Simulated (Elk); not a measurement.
## TiRu: single-point calculation (part 1 of 2)

System: TiRu (4 atoms in the cell).
Method: DFT, PBE, all-electron APW+lo, core hole, Dirac cores, scalar-relativistic bands, no spin polarisation (Elk 11.2.3 (patched build)).

The structure derives from an entry of the Crystallography Open Database. It belongs to a series of runs on one base structure; here: hole of 0.75 electron in 2p3/2 of atom 1 (Ti).

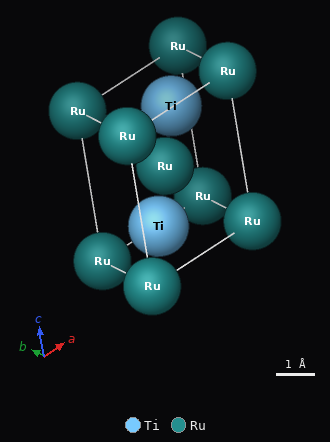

**Figure 1.** The input geometry (spheres-only view of the cell of the calculation, seen slightly off an axis).

**Input (elk.in)**
```
tasks
  0

xctype
  20

rgkmax
  7.0

gmaxvr
  12.0

lmaxapw
  8

lmaxo
  6

lmaxi
  3

nrmtscf
  1.5

nempty
  5

epspot
  1e-06

epsengy
  1e-05

maxscl
  120

lradstp
  4

swidth
  0.003

sppath
  './'

avec
  0.00000000000 5.79579002423 5.79579002423
  5.79579002423 0.00000000000 5.79579002423
  5.79579002423 5.79579002423 0.00000000000

atoms
  3
  'Ti_h1.in'
  1
  0.250000000000 0.250000000000 0.250000000000   0.000 0.000 0.000
  'Ti.in'
  1
  0.750000000000 0.750000000000 0.750000000000   0.000 0.000 0.000
  'Ru.in'
  2
  0.000000000000 0.000000000000 0.000000000000   0.000 0.000 0.000
  0.500000000000 0.500000000000 0.500000000000   0.000 0.000 0.000

ngridk
  7 7 7
```

**Species file Ti.in**
```
 'Ti'                                       : spsymb
 'titanium'                                 : spname
  -22.0000                                  : spzn
   87256.20317                              : spmass
  0.426401E-06    2.2800    49.1981    500    : rminsp, rmt, rmaxsp, nrmt
   9                                        : nstsp
   1   0   1   2.00000  T                   : nsp, lsp, ksp, occsp, spcore
   2   0   1   2.00000  T
   2   1   1   2.00000  T
   2   1   2   4.00000  T
   3   0   1   2.00000  F
   3   1   1   2.00000  F
   3   1   2   4.00000  F
   3   2   2   2.00000  F
   4   0   1   2.00000  F
   1                                        : apword
    0.1500   0  F                           : apwe0, apwdm, apwve
   0                                        : nlx
   5                                        : nlorb
   0   2                                    : lorbl, lorbord
    0.1500   0  F                           : lorbe0, lorbdm, lorbve
    0.1500   1  F
   1   2                                    : lorbl, lorbord
    0.1500   0  F                           : lorbe0, lorbdm, lorbve
    0.1500   1  F
   2   2                                    : lorbl, lorbord
    0.1500   0  F                           : lorbe0, lorbdm, lorbve
    0.1500   1  F
   0   2                                    : lorbl, lorbord
    0.1500   0  F                           : lorbe0, lorbdm, lorbve
   -2.2872   0  T
   1   2                                    : lorbl, lorbord
    0.1500   0  F                           : lorbe0, lorbdm, lorbve
   -1.4164   0  T
```

**Species file Ru.in**
```
 'Ru'                                       : spsymb
 'ruthenium'                                : spname
  -44.0000                                  : spzn
   184239.3393                              : spmass
  0.301511E-06    2.4700    45.0592    600    : rminsp, rmt, rmaxsp, nrmt
  15                                        : nstsp
   1   0   1   2.00000  T                   : nsp, lsp, ksp, occsp, spcore
   2   0   1   2.00000  T
   2   1   1   2.00000  T
   2   1   2   4.00000  T
   3   0   1   2.00000  T
   3   1   1   2.00000  T
   3   1   2   4.00000  T
   3   2   2   4.00000  T
   3   2   3   6.00000  T
   4   0   1   2.00000  F
   4   1   1   2.00000  F
   4   1   2   4.00000  F
   4   2   2   4.00000  F
   4   2   3   3.00000  F
   5   0   1   1.00000  F
   1                                        : apword
    0.1500   0  F                           : apwe0, apwdm, apwve
   0                                        : nlx
   6                                        : nlorb
   0   2                                    : lorbl, lorbord
    0.1500   0  F                           : lorbe0, lorbdm, lorbve
    0.1500   1  F
   1   2                                    : lorbl, lorbord
    0.1500   0  F                           : lorbe0, lorbdm, lorbve
    0.1500   1  F
   2   2                                    : lorbl, lorbord
    0.1500   0  F                           : lorbe0, lorbdm, lorbve
    0.1500   1  F
   0   2                                    : lorbl, lorbord
    0.1500   0  F                           : lorbe0, lorbdm, lorbve
   -2.8048   0  T
   1   2                                    : lorbl, lorbord
    0.1500   0  F                           : lorbe0, lorbdm, lorbve
   -1.6670   0  T
   2   2                                    : lorbl, lorbord
    0.1500   0  F                           : lorbe0, lorbdm, lorbve
   -0.1922   0  T
```

Run on 1 thread of Intel Xeon (Sapphire Rapids), 64 GiB of memory available, shared host.

Launched with:
```bash
OMP_NUM_THREADS=1 elk
```

**Standard output**
```
┌─────────────────────────────────┐
│ Elk code version 11.2.3 started │
└─────────────────────────────────┘

Info(readinput): the functional depends on the density's gradient
 twice the muffin-tin radial points are taken where nrmtscf is not given

┌──────────────────┐
│ Current task : 0 │
└──────────────────┘

Info(findsymcrys): atomic basis shift (lattice) :
  0.7500000000      0.7500000000      0.7500000000
See GEOMETRY.OUT for new atomic positions

┌──────────────────┐
│ Elk code stopped │
└──────────────────┘
```

**INFO.OUT (set-up, first and last loops)**
```
┌─────────────────────────┐
│ Elk code version 11.2.3 │
└─────────────────────────┘

All units are atomic (Hartree, Bohr, etc.)

┌─────────────────────────────────────────────────┐
│ Ground-state run starting from atomic densities │
└─────────────────────────────────────────────────┘

Lattice vectors :
   0.000000000       5.795790024       5.795790024
   5.795790024       0.000000000       5.795790024
   5.795790024       5.795790024       0.000000000

Reciprocal lattice vectors :
 -0.5420473551      0.5420473551      0.5420473551
  0.5420473551     -0.5420473551      0.5420473551
  0.5420473551      0.5420473551     -0.5420473551

Unit cell volume      :    389.3748751
Brillouin zone volume :   0.6370473014

Muffin-tin inner radius fraction :   0.1000000000E-01

Nuclei treated as point charges

Species : 1 (Ti_h1)
 parameters loaded from : Ti_h1.in
 name : titanium
 nuclear charge    :   -22.00000000
 electronic charge :    22.00000000
 atomic mass :    87256.20317
 muffin-tin radius :    2.280000000
 number of radial points in muffin-tin :    749
 inner part over the whole radius :   0.9318598928E-02
 number on inner part of muffin-tin    :    529
 approximate nuclear radius :   0.6805665174E-04
 number of mesh points to nuclear radius :    259
 atomic positions (lattice), magnetic fields (Cartesian) :
  1 :   0.00000000  0.00000000  0.00000000    0.00000000  0.00000000  0.00000000

Species : 2 (Ti)
 parameters loaded from : Ti.in
 name : titanium
 nuclear charge    :   -22.00000000
 electronic charge :    22.00000000
 atomic mass :    87256.20317
 muffin-tin radius :    2.280000000
 number of radial points in muffin-tin :    749
 inner part over the whole radius :   0.9318598928E-02
 number on inner part of muffin-tin    :    529
 approximate nuclear radius :   0.6805665174E-04
 number of mesh points to nuclear radius :    259
 atomic positions (lattice), magnetic fields (Cartesian) :
  1 :   0.50000000  0.50000000  0.50000000    0.00000000  0.00000000  0.00000000

Species : 3 (Ru)
 parameters loaded from : Ru.in
 name : ruthenium
 nuclear charge    :   -44.00000000
 electronic charge :    44.00000000
 atomic mass :    184239.3393
 muffin-tin radius :    2.470000000
 number of radial points in muffin-tin :    897
 inner part over the whole radius :   0.9428288051E-02
 number on inner part of muffin-tin    :    641
 approximate nuclear radius :   0.8462081736E-04
 number of mesh points to nuclear radius :    333
 atomic positions (lattice), magnetic fields (Cartesian) :
  1 :  -0.25000000 -0.25000000 -0.25000000    0.00000000  0.00000000  0.00000000
  2 :   0.25000000  0.25000000  0.25000000    0.00000000  0.00000000  0.00000000

Total number of atoms per unit cell :    4
Total muffin-tin volume :    225.5376593
 ratio of muffin-tin to unit cell volume :   0.5792301294

Spin treatment :
 spin-unpolarised

Number of Bravais lattice symmetries :   48
Number of crystal symmetries         :   48
Crystal has inversion symmetry
Real symmetric eigensolver will be used

k-point grid :      7     7     7
k-point offset :    0.000000000       0.000000000       0.000000000
k-point set is reduced with full crystal symmetry group
Total number of k-points :       20

Muffin-tin radius times maximum |G+k| :    7.000000000
 using average radius
Maximum |G+k| for APW functions       :    2.947368421
Maximum (1/2)|G+k|²                   :    4.343490305
Maximum |G| for potential and density :    12.00000000
Constant for pseudocharge density :    7
 order of it for each species :   14  14  14
 order of it for pair densities of each species (exact exchange by exxq0 0: 14) :    9   9  11
Radial integration step length :    4

G-vector grid sizes :     32    32    32
Number of G-vectors :    11311

Maximum angular momentum used for
 APW functions            :    8
 outer part of muffin-tin :    6
 inner part of muffin-tin :    3

Total nuclear charge    :   -132.0000000
Total core charge       :    75.25000000
Total valence charge    :    56.75000000
Total excess charge     :    0.000000000
Total electronic charge :    132.0000000

Effective Wigner radius, rₛ :   0.8896826638

Number of empty states         :     20
Total number of valence states :     49
Total number of core states    :     76

Third-order local-orbitals added for an l without core states : T
Total number of local-orbitals :     72

Exchange-correlation functional :     20     0     0
 Perdew-Burke-Ernzerhof, Phys. Rev. Lett. 77, 3865 (1996)
 gradient requirement :    1
 generalised gradient approximation (GGA)

Smearing type :    3
 Fermi-Dirac
Smearing width :   0.3000000000E-02
Effective electronic temperature (K) :    947.3250744

Mixing type :    3
 Broyden mixing, J. Phys. A: Math. Gen. 17, L317 (1984)

Kohn-Sham potential initialised from atomic data

┌──────────────────────────────┐
│ Self-consistent loop started │
└──────────────────────────────┘

┌─────────────────┐
│ Loop number : 1 │
└─────────────────┘

Energies :
 Fermi                       :     0.29414356529676
 sum of occupied eigenvalues :     -6400.6811512622
 electron kinetic            :      11124.331618143
 core electron kinetic       :      10734.373818261
 Coulomb                     :     -21534.006249756
 Coulomb potential           :     -17097.230801709
 nuclear-nuclear             :     -1452.5729716305
 electron-nuclear            :     -23111.989500653
 Hartree                     :      3030.5562225273
 Madelung                    :     -12985.390848902
 xc potential                :     -427.78196769596
 exchange                    :     -343.24001321985
 correlation                 :     -6.6181184465012
 electron entropic           :    -0.21621841258670E-02
 total energy                :     -10759.534925464

Charges :
 core                        :    75.25000000
 valence                     :    56.75000000
 interstitial                :    7.178171323
 muffin-tins (core leakage)
  species : 1 (Ti_h1)
   atom 1                    :    21.02319868     ( -0.6910744670E-06)
  species : 2 (Ti)
   atom 1                    :    20.46969492     ( -0.7458490181E-06)
  species : 3 (Ru)
   atom 1                    :    41.66446754     ( -0.1015473657E-05)
   atom 2                    :    41.66446754     ( -0.1015473657E-05)
 total in muffin-tins        :    124.8218287
 total calculated charge     :    131.9993174
 total charge                :    132.0000000
 error                       :   0.6825629638E-03

┌─────────────────┐
│ Loop number : 2 │
└─────────────────┘
```

The Elk run behind this (4 atoms in its input) took 16 s on one thread of Intel Xeon Platinum 8488C (Sapphire Rapids). The machine was shared, so the time is rough.
